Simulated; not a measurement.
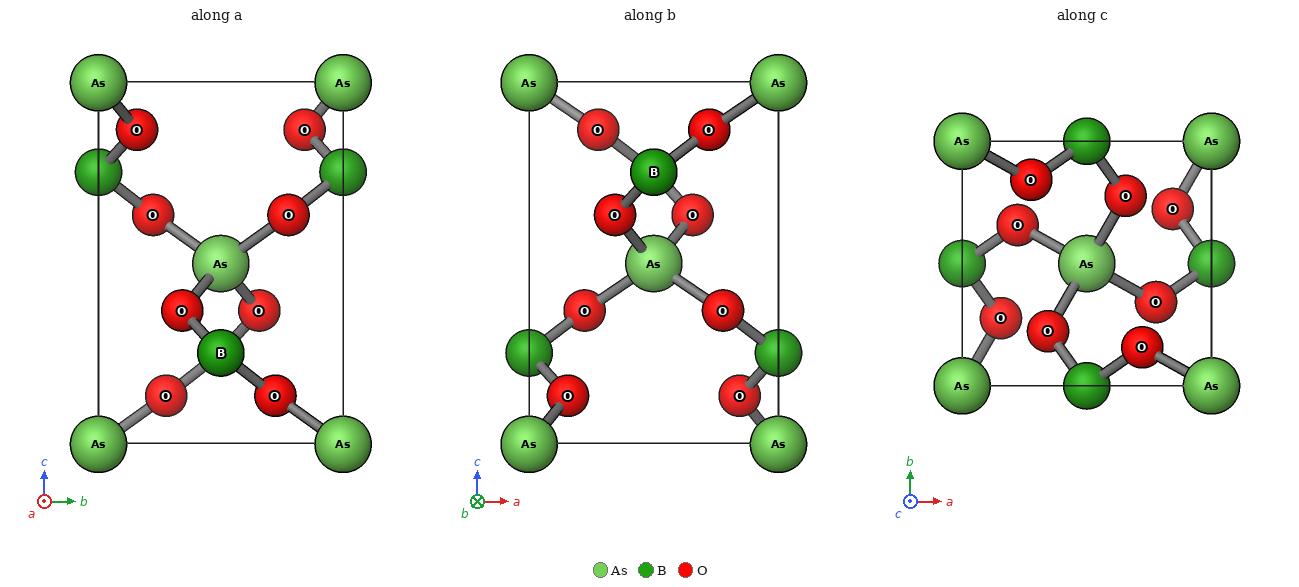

We look at a ball-and-stick model of the crystal along the a axis, along the b axis and along the c axis. The lines enclose the unit cell; boundary atoms appear with their images.

Cell constants: a = 4.57 Å, b = 4.48 Å, c = 6.63 Å, α = 90.00°, β = 90.00°, γ = 90.00°.

The composition is BAsO4.

> Describe the environment of the As atoms.

Each As has four O in a distorted tetrahedral arrangement at about 1.7 Å.

> How far does the bonding extend?

The bonds build a three-dimensional framework.

The cell started as a structure as deposited in the Crystallography Open Database. Later steps of the study changed the cell or its atoms. The program was used for an electronic-structure calculation on it.

The run behind this (12 atoms in its input, 3 SCF iterations) took 1.9 min (wall time) on one thread of Intel Xeon at 2.7 GHz, with a peak memory of 0.57 GiB. The host was shared, and the program was a development build.
